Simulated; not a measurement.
**Phonon calculation of AlRu**

- system: AlRu (Pm-3m, 2 atoms in the cell)
- method: DFT PBEsol, scalar-relativistic, plane waves, PAW, no spin polarisation

The structure derives from an entry of the Crystallography Open Database. It belongs to a series of runs on one base structure; here: zone-centre phonons at 5 GPa. Figures and captions count atoms from 1; the log counts them from 0 in places.

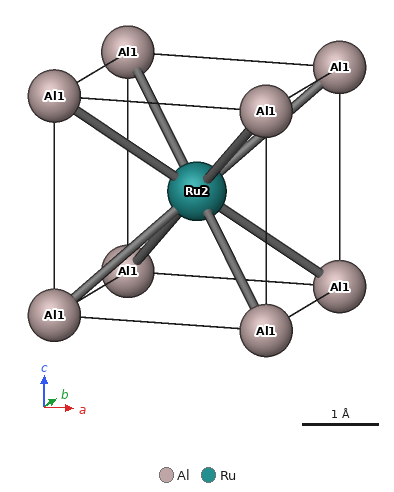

The input geometry (ball-and-stick view of the cell of the calculation, seen slightly off an axis; atoms are numbered from 1 in the order of the input). Near neighbours in the crystal (not all of them lie inside the picture): Al has 8 Ru at 2.56 Å; Ru has 8 Al at 2.56 Å.

Input:
```yaml
crystal:
  lattice:
    - [2.9565914021, 0.0, 0.0]
    - [0.0, 2.9565914021, 0.0]
    - [0.0, 0.0, 2.9565914021]
  atoms:
    - { symbol: Al, position: [0.0, 0.0, 0.0] }
    - { symbol: Ru, position: [0.5, 0.5, 0.5] }
basis:
  ecutwfc: 420
kpoints:
  mp_grid: { grid: [14, 14, 14] }
hamiltonian:
  xc: pbesol
scf:
  occupations: { method: fermi_dirac, width: 0.15 }
output:
  eigenvalues: true
phonons:
  method: dfpt
  eigenvectors: true
```

Run on 1 thread of Intel Xeon @ 2.50GHz (Skylake/Cascade Lake), 32 GiB of memory available, shared host.

Run as:
```bash
dft run input.yaml --threads 1 --pin off --max-ram 3072MiB --backend cpu --events-out ev --progress --plain --runs-dir out
```

The program's output:
```
Engine: dft, x86_64-unknown-linux-gnu
Pseudopotentials: kind: paw
Pseudopotential: Al, paw, valence charge 3, recommended cutoff 420 eV (normal), Al.paw
Pseudopotential: Ru, paw, valence charge 16, recommended cutoff 420 eV (normal), Ru.paw
Functional definition: PBEsol
  exchange = pbesol_x
  correlation = pbesol_c
Crystal: 2 atoms, lattice volume = 25.845 Å³
Basis set: ecut = 420 eV, 485 PW (Γ), exchange–correlation on 40×40×40 points (8 copies of the dense FFT grid, shifted against one another)
Bands: 14, of which v1, the nominal top of the filled ones, is band 10 counted from 1 (9 counted from 0)
Symmetry: 48 space group operations
k-points: 288 of 2744 (irreducible under 8 space group operations, time reversal used)
Non-local potential: Al, projectors of the file, l = 0: 2, l = 1: 2, l = 2: 1
Non-local potential: Ru, projectors of the file, l = 0: 3, l = 1: 2, l = 2: 2, l = 3: 1
PAW form: soft (Blöchl's): semilocal exchange-correlation on the pseudo side does not see the compensation charge
PAW frozen core: Al, regenerated for the run's functional, and the local potential with it (the file was generated under x = pbe(κ = 0.804, μ = 0.2195149727645171), c = pbe(β = 0.06672455060314922))
PAW frozen core: Ru, regenerated for the run's functional, and the local potential with it (the file was generated under x = pbe(κ = 0.804, μ = 0.2195149727645171), c = pbe(β = 0.06672455060314922))
PAW one-centre angular grid: Al, 110 points (default); XC on 64 Gauss nodes
PAW one-centre angular grid: Ru, 590 points (default); XC on 64 Gauss nodes
Initial density: superposition of atomic densities (neutral atoms: chi_scale 0, normalization atom), corrected by the library's trained network
Initial wavefunctions: pseudopotential atomic-orbital guess
Functional: x = pbesol(κ = 0.804, μ = 0.12345679012345678), c = pbesol(β = 0.046)
SCF iter   1: F=—  HF=-6342.357868 eV  |F-HF|=—  |Δ(HF+E_count)|=         —  Δρ=8.99e-3  dr2=2.30e-2  ethr=1.77e-3  ⟨swp⟩=5.0  Hψ=20082  notcnv=0
preconditioner: auto → none  [metal: Δε(μ)=0.013 eV  Ē_g=9.184 eV  σ=0.150 eV  W_gap=0.02  n_scr=6 (ndim 8)  ℏωp=24.2 eV  f_vac=0.000  D(μ)=1.51/eV (n_scr^D=18)  sad-step TF]
SCF iter   2: F=—  HF=-6342.354459 eV  |F-HF|=—  |Δ(HF+E_count)|=   3.41e-3  Δρ=5.11e-3  dr2=8.36e-3  ethr=1.21e-4  ⟨swp⟩=1.1  Hψ=6356  notcnv=0
SCF iter   3: F=—  HF=-6342.352585 eV  |F-HF|=—  |Δ(HF+E_count)|=   1.87e-3  Δρ=5.42e-4  dr2=7.05e-5  ethr=4.40e-5  ⟨swp⟩=2.5  Hψ=6002  notcnv=0
SCF iter   4: F=—  HF=-6342.352575 eV  |F-HF|=—  |Δ(HF+E_count)|=   1.06e-5  Δρ=1.26e-4  dr2=3.35e-6  ethr=3.71e-7  ⟨swp⟩=2.0  Hψ=5899  notcnv=0
SCF iter   5: F=—  HF=-6342.352575 eV  |F-HF|=—  |Δ(HF+E_count)|=   5.47e-8  Δρ=1.02e-5  dr2=1.56e-8  ethr=1.77e-8  ⟨swp⟩=2.6  Hψ=6245  notcnv=0
SCF iter   6: F=—  HF=-6342.352574 eV  |F-HF|=—  |Δ(HF+E_count)|=   5.15e-7  Δρ=1.16e-6  dr2=1.68e-10  ethr=8.23e-11  ⟨swp⟩=2.3  Hψ=6605  notcnv=0
SCF iter   7: F=-6342.352574 eV  HF=-6342.352574 eV  |F-HF|=2.73e-12  |Δ(HF+E_count)|=  4.73e-11  Δρ=1.37e-7  dr2=6.57e-13  ethr=1.00e-12  ⟨swp⟩=5.2  Hψ=16878  notcnv=0
the search or the solves at the SCF's close seem to have found levels that the self-consistency loop had missed (the run counts 2). By its estimate they hold under 1e-12 electrons; where the run keeps them, the occupations were computed again with them
SCF 1 converged in 7 iterations: F = -6342.352574 eV  dr2 = 6.57e-13
  greatest PAW one-centre occupation: 0.999 electrons in one spin orbital (limit 2), on the Ru atom at site 1 (counted from 0), in its partial waves of l = 0
```

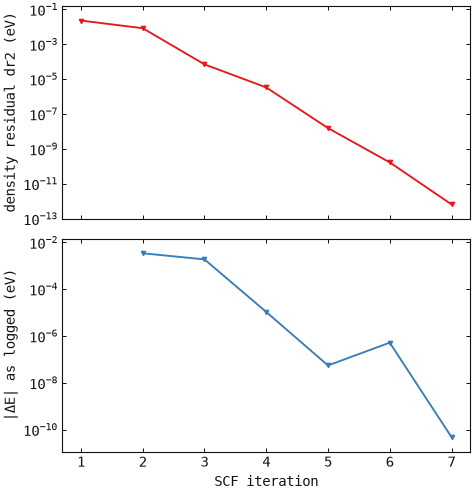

Convergence of the self-consistent field: density residual dr2 and size of the energy change against the SCF iteration. The residual falls at every step.

```
DFPT response loops at Γ: preconditioner auto → Kerker (q_TF=auto, 2.592 Å⁻¹) (partly filled bands, converged f_vac=0.000); β = 1.00, the filter's whole step (`scf.mixing.beta` (0.50) is not read by the response loops under this deck's `scf.mixing.preconditioner`; to damp them name `kerker` or `kerker_dos`, under which they read `scf.mixing.beta`, and type it under 1.00, their step now; both keys bind the ground state too); Broyden in place of MSR1
SCF converged after 7 iterations
Free energy (F): -6342.352574 eV
Harris-Foulkes:  -6342.352574 eV  (|F-HF|=2.73e-12)
Internal energy: -6342.242539 eV  (E = F + TS)
E sigma→0 (E₀):  -6342.297557 eV
Entropy (-TS):   -0.110035 eV (-55.017 meV/atom)
Fermi energy:    16.723446 eV
--- Per-component energies (eV) ---
  E_band       = -109.726861
  E_kinetic    = 545.037013
  E_local      = -1765.334430  (includes V_loc(G=0)·N_el)
  E_nonlocal   = 356.855797
  E_hartree    = 626.399627
  E_xc         = -231.483171
  E_vxc        = -271.227086  (∫ρ·V_xc dr)
  E_paw        = -3855.545394  (= ΣΔE_a)
  E_vpaw       = -227.857200  (= ΣTr[D̂ρ^β])
  E_aug_tail   = -0.000202  (compensation charges beyond the density's cutoff)
  E_ewald      = -2018.444213
  E_core_change = 0.272435  (= ΣΔE_core)
  E_smearing   = -0.110035  (= −TS)
  E_closure    = 0.000000  (closes the sum)
  Σ components = -6342.352574   (vs F -6342.352574, Δ=0.00e0)
--- Band table (eV; the first three rows and the last of 288) ---
  k-point 0: bands = ["-55.0440", "-25.0127", "-25.0127", "-25.0127", "6.8102", "12.9032", "12.9032", "16.8918", "16.8918", "16.8918", "22.9274", "22.9274", "22.9274", "27.8540"]
  k-point 1: bands = ["-55.0430", "-25.0248", "-25.0117", "-25.0117", "6.9113", "12.9393", "12.9418", "16.7611", "16.7611", "16.9048", "22.4422", "23.1321", "23.1321", "27.6110"]
  k-point 2: bands = ["-55.0404", "-25.0587", "-25.0089", "-25.0089", "7.2095", "13.0298", "13.0431", "16.4286", "16.4286", "16.9413", "21.4109", "23.6863", "23.6863", "26.9831"]
  k-point 287: bands = ["-54.9892", "-25.1963", "-25.1963", "-25.1963", "11.8580", "11.8580", "11.8580", "18.4102", "18.4102", "19.5033", "20.8753", "20.8753", "20.8753", "25.5948"]
--- Phonons (Γ-DFPT): 2 representative perturbations + reference, on 288 of 2744 k-points (Σ response iterations 7) ---
  k mesh reduced under 8 symmetry operations, with k and −k counted as one. Each operation leaves every solved perturbation unchanged. A smaller set is not used because it would not reduce the number of displacements times k-points to solve
  ASR residual: 2.895e-4 → 0.000e0 eV/Å²; symmetrization residual: 3.556e-6 eV/Å²
  ASR residual per site (eV/Å²): 8.83e-5 2.90e-4
  Γ frequencies (cm⁻¹): 0.00 0.00 0.00 333.39 333.39 333.39
  non-analytic LO–TO correction: not included (Born effective charges unavailable; polar crystals: no LO–TO splitting at Γ)
```

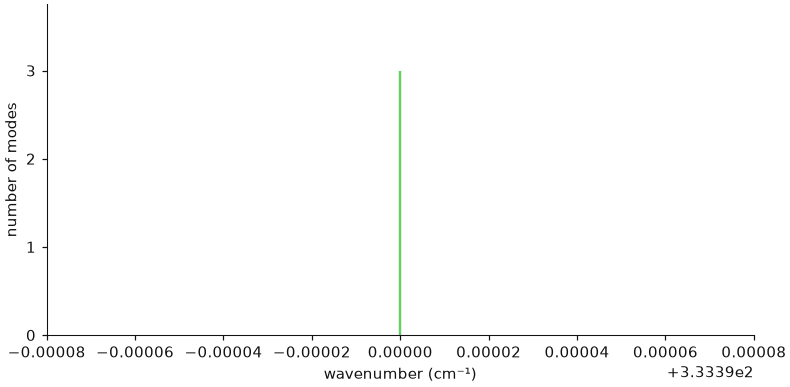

Optical phonons at the zone centre (no LO–TO term); neighbouring modes closer than 3 cm⁻¹ are counted in one stick. 3 modes from 333 to 333 cm⁻¹, none imaginary.

Results in brief:

```json
{"quantity": "outcome", "value": "converged"}
{"quantity": "space group (tolerance 0.01 Å)", "value": "Pm-3m (221)"}
{"quantity": "electrons treated", "value": "19"}
{"quantity": "free energy", "value": "−6342.3526 eV"}
{"quantity": "Fermi energy", "value": "16.723 eV"}
{"quantity": "gap on the k-point mesh", "value": "none (metallic)"}
{"quantity": "wall time", "value": "24 s"}
{"quantity": "peak memory", "value": "0.63 GiB"}
```

Remarks:

Results are sensitive to the k-point mesh.
